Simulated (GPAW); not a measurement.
# BaTiO3 (P4mm) in GPAW: convergence with response cutoff (eV)

Aim: find how far response cutoff (eV) must go before the results for BaTiO3 settle, at LDA. This setting moves, with any that are tied to it; all else stays.

All numbers are computed with GPAW 26.7.0; they aren't measurements. Logs are shortened: lines on timing, memory, paths and dates and some standing lists are left out, and cuts for length are marked. The log counts tension as positive stress, the text compression.

### Step 1. The crystal as given

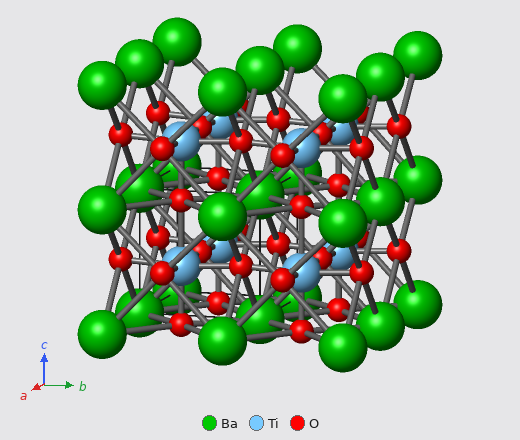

The structure, seen slightly off an axis (barium green, titanium blue, oxygen red).

### Step 2. With response cutoff (eV) 10

run.py reads:

```python
import numpy as np
from ase import Atoms
from ase.dft.bandgap import bandgap
from ase.io import write
from gpaw import GPAW, PW
from gpaw.response.df import DielectricFunction

atoms = Atoms(['Ba', 'Ti', 'O', 'O', 'O'],
              cell=[[3.9998, 0.0, 0.0],
                    [0.0, 3.9998, 0.0],
                    [0.0, 0.0, 4.018]],
              scaled_positions=[[0.0, 0.0, 0.0],
                                [0.5, 0.5, 0.49],
                                [0.0, 0.5, 0.517],
                                [0.5, 0.0, 0.517],
                                [0.5, 0.5, 0.019]],
              pbc=True)

calc = GPAW(mode=PW(600),
            xc='LDA',
            kpts={'size': (6, 6, 6), 'gamma': True},
            occupations={'name': 'fermi-dirac', 'width': 0.001},
            nbands=36,
            convergence={'density': 1e-06},
            maxiter=150,
            txt='gpaw.txt')
atoms.calc = calc
energy = atoms.get_potential_energy()
calc.write('gs.gpw')
write('result.traj', atoms)
print(f'Energy: {energy:.6f} eV')
print('Fermi level:', round(calc.get_fermi_level(), 4), 'eV')
print(f'Gap: {bandgap(calc)[0]:.4f} eV, direct: {bandgap(calc, direct=True)[0]:.4f} eV')

for size in [(7, 7, 7)]:
    name = 'x'.join(str(n) for n in size)
    dense = calc.fixed_density(kpts={'size': size, 'gamma': True},
                               nbands=86, convergence={'bands': 80, 'eigenstates': 1e-7},
                               update_fermi_level=True, txt=f'dense-{name}.txt')
    dense.write(f'{name}.gpw', mode='all')
    df = DielectricFunction(f'{name}.gpw', frequencies=np.array([0.0]), hilbert=False, eta=0.001,
                            ecut=10, nbands=80, intraband=False, txt=f'df-{name}.txt')
    for xc in ['RPA']:
        for direction in ['x', 'y', 'z', [0, 1, 1], [1, 0, 1], [1, 1, 0]]:
            e0, e = df.get_macroscopic_dielectric_constant(xc=xc, direction=direction)
            print(f'{name} {xc} {direction}: {e0:.4f} without, {e:.4f} with local fields')
```

Potentials or basis: the program's PAW data sets (release 1.2.1) made for this functional, pw.

Run with:

```
> OMP_NUM_THREADS=1 python run.py
```

It took 4.2 min on 1 thread of Arm Neoverse V2, shared host; peak memory 0.59 GiB.

Results:

```yaml
Free_energy: -43.5016 eV
Band_gap_on_the_k_mesh: 1.72 eV, indirect (least direct gap 2.00 eV)
Electronic_dielectric_tensor_diagonal: 6.41, 6.41, 6.10
```

### Step 3. With response cutoff (eV) 20

Changes to run.py since step 2:

```diff
@@ -41,3 +41,3 @@
     df = DielectricFunction(f'{name}.gpw', frequencies=np.array([0.0]), hilbert=False, eta=0.001,
-                            ecut=10, nbands=80, intraband=False, txt=f'df-{name}.txt')
+                            ecut=20, nbands=80, intraband=False, txt=f'df-{name}.txt')
     for xc in ['RPA']:
```

Potentials or basis: the program's PAW data sets (release 1.2.1) made for this functional, pw.

Run with:

```
> OMP_NUM_THREADS=1 python run.py
```

Run time: 4.5 min. Hardware: 1 thread of Arm Neoverse V2, shared host; peak memory 0.59 GiB.

Results:

```yaml
Free_energy: -43.5016 eV
Band_gap_on_the_k_mesh: 1.72 eV, indirect (least direct gap 2.00 eV)
Electronic_dielectric_tensor_diagonal: 6.40, 6.40, 6.02
```

### Step 4. With response cutoff (eV) 30

Changes to run.py since step 3:

```diff
@@ -41,3 +41,3 @@
     df = DielectricFunction(f'{name}.gpw', frequencies=np.array([0.0]), hilbert=False, eta=0.001,
-                            ecut=20, nbands=80, intraband=False, txt=f'df-{name}.txt')
+                            ecut=30, nbands=80, intraband=False, txt=f'df-{name}.txt')
     for xc in ['RPA']:
```

Run with:

```
> OMP_NUM_THREADS=1 python run.py
```

Wall time 4.5 min (1 thread of Arm Neoverse V2, shared host); peak memory 0.59 GiB.

The run converged. Its results:

```yaml
Free_energy: -43.5016 eV
Band_gap_on_the_k_mesh: 1.72 eV, indirect (least direct gap 2.00 eV)
Electronic_dielectric_tensor_diagonal: 6.23, 6.23, 5.86
```

### Step 5. With response cutoff (eV) 50

Changes to run.py since step 4:

```diff
@@ -41,3 +41,3 @@
     df = DielectricFunction(f'{name}.gpw', frequencies=np.array([0.0]), hilbert=False, eta=0.001,
-                            ecut=30, nbands=80, intraband=False, txt=f'df-{name}.txt')
+                            ecut=50, nbands=80, intraband=False, txt=f'df-{name}.txt')
     for xc in ['RPA']:
```

Run with:

```
> OMP_NUM_THREADS=1 python run.py
```

Run time: 4.9 min. Hardware: 1 thread of Arm Neoverse V2, shared host; peak memory 0.59 GiB.

The run converged. Its results:

* Free energy: -43.5016 eV
* Band gap on the k mesh: 1.72 eV, indirect (least direct gap 2.00 eV)
* Electronic dielectric tensor (diagonal): 6.16, 6.16, 5.78

### Step 6. With response cutoff (eV) 80

Changes to run.py since step 5:

```diff
@@ -41,3 +41,3 @@
     df = DielectricFunction(f'{name}.gpw', frequencies=np.array([0.0]), hilbert=False, eta=0.001,
-                            ecut=50, nbands=80, intraband=False, txt=f'df-{name}.txt')
+                            ecut=80, nbands=80, intraband=False, txt=f'df-{name}.txt')
     for xc in ['RPA']:
```

Potentials or basis: the program's PAW data sets (release 1.2.1) made for this functional, pw.

Run with:

```
> OMP_NUM_THREADS=1 python run.py
```

Wall time 4.8 min (1 thread of Arm Neoverse V2, shared host); peak memory 0.59 GiB.

Results (log left out):

| Item | Value |
| --- | --- |
| Free energy | -43.5016 eV |
| Band gap on the k mesh | 1.72 eV, indirect (least direct gap 2.00 eV) |
| Electronic dielectric tensor (diagonal) | 6.13, 6.13, 5.75 |

### Step 7. With response cutoff (eV) 120

Changes to run.py since step 6:

```diff
@@ -41,3 +41,3 @@
     df = DielectricFunction(f'{name}.gpw', frequencies=np.array([0.0]), hilbert=False, eta=0.001,
-                            ecut=80, nbands=80, intraband=False, txt=f'df-{name}.txt')
+                            ecut=120, nbands=80, intraband=False, txt=f'df-{name}.txt')
     for xc in ['RPA']:
```

Run with:

```
> OMP_NUM_THREADS=1 python run.py
```

Run time: 4.9 min. Hardware: 1 thread of Arm Neoverse V2, shared host; peak memory 0.6 GiB.

It converged, with:

```
Free energy                             : -43.5016 eV
Band gap on the k mesh                  : 1.72 eV, indirect (least direct gap 2.00 eV)
Electronic dielectric tensor (diagonal) : 6.04, 6.04, 5.67
```

### Step 8. With response cutoff (eV) 160

Changes to run.py since step 7:

```diff
@@ -41,3 +41,3 @@
     df = DielectricFunction(f'{name}.gpw', frequencies=np.array([0.0]), hilbert=False, eta=0.001,
-                            ecut=120, nbands=80, intraband=False, txt=f'df-{name}.txt')
+                            ecut=160, nbands=80, intraband=False, txt=f'df-{name}.txt')
     for xc in ['RPA']:
```

Potentials or basis: the program's PAW data sets (release 1.2.1) made for this functional, pw.

Run with:

```
> OMP_NUM_THREADS=1 python run.py
```

gpaw.txt:

```text
__  _  _
 | _ |_)|_||  |
 |__||  | ||/\| - 26.7.0

Input parameters:
  mode=PW(ecut=600.0),
  convergence={'density': 1e-06},
  kpts=MonkhorstPack(size=(6, 6, 6), gamma=True),
  maxiter=150,
  nbands=36,
  occupations=Occupations(name='fermi-dirac', width=0.001),
  xc=XC(name='LDA')

Diagonalizing LCAO Hamiltonian
Converting LCAO to pw mode
   .---------.
  /|         |
 * |         |
 |O|         |
 | |  OTi    |
 | .---------.
 |/    O    /
 Ba--------*

Atoms  # Å, Bohr magnetons
|   | symbol |        x |        y |        z |    initial magnetic moments |
|---|--------|----------|----------|----------|-----------------------------|
| 0 |     Ba | 0.000000 | 0.000000 | 0.000000 | ( 0.0000,  0.0000,  0.0000) |
| 1 |     Ti | 1.999900 | 1.999900 | 1.968820 | ( 0.0000,  0.0000,  0.0000) |
| 2 |      O | 0.000000 | 1.999900 | 2.077306 | ( 0.0000,  0.0000,  0.0000) |
| 3 |      O | 1.999900 | 0.000000 | 2.077306 | ( 0.0000,  0.0000,  0.0000) |
| 4 |      O | 1.999900 | 1.999900 | 0.076342 | ( 0.0000,  0.0000,  0.0000) |

Unit cell  # Å
| periodic |        x |        y |        z |  lengths |    angles |
|----------|----------|----------|----------|----------|-----------|
|      yes | 3.999800 | 0.000000 | 0.000000 | 3.999800 | 90.000000 |
|      yes | 0.000000 | 3.999800 | 0.000000 | 3.999800 | 90.000000 |
|      yes | 0.000000 | 0.000000 | 4.018000 | 4.018000 | 90.000000 |

Number of symmetries: 8
Symmetry operations  # r_c * U_cc + t_c -> r_c
|   | kind |            matrix            |
|---|------|------------------------------|
| 0 |  E   |  1, 0, 0,  0, 1, 0,  0, 0, 1 |
| 1 |  σ   |  1, 0, 0,  0,-1, 0,  0, 0, 1 |
| 2 |  σ   |  0, 1, 0,  1, 0, 0,  0, 0, 1 |
| 3 |  C4  |  0, 1, 0, -1, 0, 0,  0, 0, 1 |
| 4 |  C4  |  0,-1, 0,  1, 0, 0,  0, 0, 1 |
| 5 |  σ   |  0,-1, 0, -1, 0, 0,  0, 0, 1 |
| 6 |  σ   | -1, 0, 0,  0, 1, 0,  0, 0, 1 |
| 7 |  C2  | -1, 0, 0,  0,-1, 0,  0, 0, 1 |

BZ-sampling:
  Number of BZ points: 216
  Number of IBZ points: 40

  Monkhorst-Pack size: [6, 6, 6]
  Monkhorst-Pack shift: [0.08333333333333333, 0.08333333333333333, 0.08333333333333333]

K-points  # in reciprocal-cell coordinates
|     |                                coordinates |     weight |
|-----|--------------------------------------------|------------|
|   0 | (  0.00000000,   0.00000000,   0.00000000) | 0.00462963 |
|   1 | (  0.00000000,   0.00000000,   0.16666667) | 0.00925926 |
|   2 | (  0.00000000,   0.00000000,   0.33333333) | 0.00925926 |
|   3 | (  0.00000000,   0.00000000,   0.50000000) | 0.00462963 |
|   4 | (  0.16666667,   0.00000000,   0.00000000) | 0.01851852 |
|   5 | (  0.16666667,   0.00000000,   0.16666667) | 0.03703704 |
|   6 | (  0.16666667,   0.00000000,   0.33333333) | 0.03703704 |
|   7 | (  0.16666667,   0.00000000,   0.50000000) | 0.01851852 |
|   8 | (  0.16666667,   0.16666667,   0.00000000) | 0.01851852 |
|   9 | (  0.16666667,   0.16666667,   0.16666667) | 0.03703704 |
| ... |                                            |            |
|  39 | (  0.50000000,   0.50000000,   0.50000000) | 0.00462963 |

Plane wave coefficients: 2176
Cutoff: 600.0 eV

Spin-components: 1 (collinear spins)
Bands:           36
Projectors:      27
Spin-degeneracy: 2
Datatype:        complex128

Parallelization:
  kpt:    1
  domain: 1
  band:   1

Density:
  Valence electrons: 40.0
  Components: 1
  Grid points: [24 24 24]
  Charge: 0.0  # |e|

Potential:
  Grid points: [24 24 24]

species:
  Ba:
    name:    Barium
    Z:       56.0
    valence: 10
    core:    46
    charge:  0.0  # [|e|]
    compensation charges:
      type: gauss
      rc: 0.37  # [Å]
      lmax: 2
    cutoffs:
      filter: 2.06  # [Å]
      core: 2.33  # [Å]
    projectors
    | kind |    occ | energy [eV] | rcut [Å] |
    |------|--------|-------------|----------|
    |   5s |  2.000 |     -33.774 |    1.164 |
    |   6s |  2.000 |      -3.346 |    1.164 |
    |   5p |  6.000 |     -18.813 |    1.164 |
    |    p |        |       0.000 |    1.164 |
    |    d |        |       0.000 |    1.164 |
    |    d |        |      27.211 |    1.164 |

    Using partial waves for Ba as LCAO basis

  Ti:
    name:    Titanium
    Z:       22.0
    valence: 12
    core:    10
    charge:  0.0  # [|e|]
    compensation charges:
      type: gauss
      rc: 0.38  # [Å]
      lmax: 2
    cutoffs:
      filter: 2.23  # [Å]
      core: 1.02  # [Å]
    projectors
    | kind |    occ | energy [eV] | rcut [Å] |
    |------|--------|-------------|----------|
    |   3s |  2.000 |     -62.257 |    1.270 |
    |   4s |  2.000 |      -4.593 |    1.270 |
    |   3p |  6.000 |     -38.791 |    1.058 |
    |   4p |  0.000 |      -1.536 |    1.058 |
    |   3d |  2.000 |      -4.463 |    1.058 |
    |    d |        |      22.748 |    1.058 |

    Using partial waves for Ti as LCAO basis

  O:
    name:    Oxygen
    Z:       8.0
    valence: 6
    core:    2
    charge:  0.0  # [|e|]
    compensation charges:
      type: gauss
      rc: 0.21  # [Å]
      lmax: 2
    cutoffs:
      filter: 1.17  # [Å]
      core: 0.83  # [Å]
    projectors
    | kind |    occ | energy [eV] | rcut [Å] |
    |------|--------|-------------|----------|
    |   2s |  2.000 |     -23.752 |    0.688 |
    |   2p |  4.000 |      -9.195 |    0.598 |
    |    s |        |       3.459 |    0.688 |
    |    p |        |      18.016 |    0.598 |
    |    d |        |       0.000 |    0.619 |

    Using partial waves for O as LCAO basis

Reference energy: -250365.446817  # eV

eigensolver:
  PPCG
  Converge bands: occupied
  niter=2

density mixing:
  MSR1-Mixer
  Pratt-step length: 0.05
  Maximum mixing coefficient: 0.75
  Old densities: 10
  SVD Regularization: 0.005
  Good broyden scale: 1.0
  Trust region scale: 1.0
  Backstep threshold: 4.0
  History deletion threshold: 6.0
  Fourier metric: weight=20.0, sigma=0.015

occupation numbers:
  Fermi-Dirac:
    width: 0.0010  # eV

poisson solver:
  ecut: 4800.0  # eV

xc functional:
  name: None

convergence criteria:
- Maximum integral of absolute [dens]ity change: 1e-06 electrons / valence electron
- Maximum [total energy] change in last 3 cyles: 0.0005 eV / valence electron
- Maximum integral of absolute [eigenst]ate change: 4e-08 eV^2 / valence electron
maximum number of iterations: 150

SCF iterations
|iter     | |      energy | eigst |  dens |
|---------|-|-------------|-------|-------|
|iter:   1| |  -48.647490 | +0.11 |       |
|iter:   2| |  -47.004520 | -1.57 | -0.88 |
|iter:   3| |  -43.767871 | -0.99 | -0.95 |
|iter:   4| |  -43.558942 | -2.20 | -1.46 |
|iter:   5| |  -43.506270 | -2.92 | -1.65 |
|iter:   6| |  -43.501925 | -3.71 | -2.00 |
|iter:   7| |  -43.501701c| -4.66 | -2.75 |
|iter:   8| |  -43.501640c| -5.38 | -3.04 |
|iter:   9| |  -43.501639c| -6.51 | -3.62 |
|iter:  10| |  -43.501639c| -7.83c| -4.14 |
|iter:  11| |  -43.501639c| -8.39c| -5.05 |
|iter:  12| |  -43.501639c| -8.94c| -5.68 |
|iter:  13| |  -43.501639c| -9.81c| -6.36c|

Converged in 13 steps
Energy contributions relative to reference atoms: (reference = -250365.446817)

Energy contributions:
  Kinetic:          35.385792
  Coulomb:         -38.617451
  Zero:              0.541898
  External:          0.000000
  Xc:              -40.811879
  Entropy:          -0.000000
  Spinorbit:         0.000000
  ----------------------------
  Free energy:     -43.501639
  Extrapolated:    -43.501639

dipole moment: (-35.340157, -35.340157, -33.819993)  # |e|*Ang

Fermi level: 8.188
Eigenvalues  # (at kpt = [0.000, 0.000, 0.000])
| band index |      eig [eV] | occ [0-2] |
|------------|---------------|-----------|
|          0 |       -48.606 |     2.000 |
|        ... |               |           |
|         12 |         4.968 |     2.000 |
|         13 |         4.968 |     2.000 |
|         14 |         6.044 |     2.000 |
|         15 |         6.044 |     2.000 |
|         16 |         6.138 |     2.000 |
|         17 |         7.008 |     2.000 |
[... 8 lines left out ...]
|         26 |        12.234 |     0.000 |
|         27 |        14.425 |     0.000 |
|        ... |               |           |
|         35 |        26.295 |     0.000 |

Gap: 1.725 eV
Transition (v -> c):
  (s=0, k=39, n=19, [0.50, 0.50, 0.50]) -> (s=0, k=0, n=20, [0.00, 0.00, 0.00])
Direct/indirect transitions are different
Direct gap: 2.004 eV
Transition at: (s=0, k=0, n=19, [0.00, 0.00, 0.00])
# Writing to gs.gpw (mode='')
```

stdout:

```text
Energy: -43.501639 eV
Fermi level: 8.1877 eV
Gap: 1.7245 eV, direct: 2.0038 eV
7x7x7 RPA x: 6.4274 without, 6.0313 with local fields
7x7x7 RPA y: 6.4274 without, 6.0313 with local fields
7x7x7 RPA z: 6.2242 without, 5.6539 with local fields
7x7x7 RPA [0, 1, 1]: 6.3258 without, 5.8426 with local fields
7x7x7 RPA [1, 0, 1]: 6.3258 without, 5.8426 with local fields
7x7x7 RPA [1, 1, 0]: 6.4274 without, 6.0313 with local fields
```

df-7x7x7.txt:

```text
FrequencyGridDescriptor(from 0.000 to 0.000 eV, 1 points)
FrequencyGridDescriptor(from 0.000 to 0.000 eV, 1 points)

Calculating chi0 body with:
    Ground state adapter containing:
    Number of spins: 1
    Number of kpoints: 343
    Number of irreducible kpoints: 40
    Number of completely occupied states: 20
    Number of partially occupied states: 20

    Linear response parametrization:
    q_c: [0.0, 0.0, 0.0]
    Number of frequency points: 1
    Planewave cutoff: 160.0
    Number of bands: 80
    Number of planewaves: 305
    Broadening (eta): 0.001

Integrating chi0 body.

Symmetries of q_c:
    Direct symmetries (Uq -> q): 8
    Indirect symmetries (TUq -> q): 8
In total 16 allowed symmetries.

Integral kind: response function

Calculating chi0 optical extensions with:
    Ground state adapter containing:
    Number of spins: 1
    Number of kpoints: 343
    Number of irreducible kpoints: 40
    Number of completely occupied states: 20
    Number of partially occupied states: 20

    Linear response parametrization:
    Number of frequency points: 1
    Planewave cutoff: 160.0
    Number of bands: 80
    Number of planewaves: 305
    Broadening (eta): 0.001
Integrating chi0 head and wings.

Symmetries of q_c:
    Direct symmetries (Uq -> q): 8
    Indirect symmetries (TUq -> q): 8
In total 16 allowed symmetries.

Integral kind: response function wings

Finished calculating chi0
```

Run time: 4.9 min. Hardware: 1 thread of Arm Neoverse V2, shared host; peak memory 0.61 GiB.

What came out:

- Free energy: -43.5016 eV
- Band gap on the k mesh: 1.72 eV, indirect (least direct gap 2.00 eV)
- Electronic dielectric tensor (diagonal): 6.03, 6.03, 5.65

### Step 9. Summary

```tsv
response cutoff (eV)	dielectric constant	SCF cycles	CPU time (s)	peak memory (GiB)
10	6.304	13	250	0.59
20	6.271	13	270	0.59
30	6.108	13	270	0.59
50	6.037	13	300	0.59
80	6.003	13	290	0.59
120	5.919	13	290	0.6
160	5.905	13	300	0.61
```

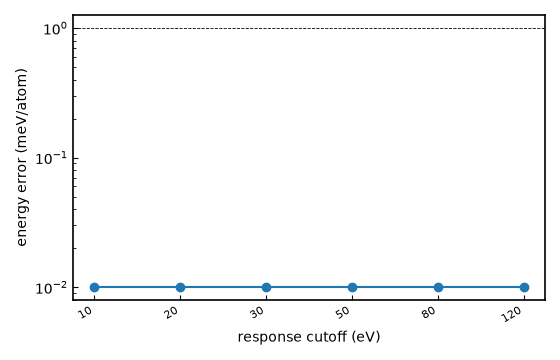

Size of the energy error against the tightest run, which is left out; errors under 0.01 meV/atom are drawn at 0.01, and the dashed line marks 1 meV/atom.

Against the tightest run, the dielectric constant stays within 0.05 from 120 on. The tightest run that finished is the yardstick and may itself not be fully converged.

Caveats: the long-wavelength limit can be off by several per cent where d states take part; spin-orbit coupling is left out, which moves the levels of the heavy elements; an odd mesh through Γ misses points on the zone boundary, where band edges often lie.
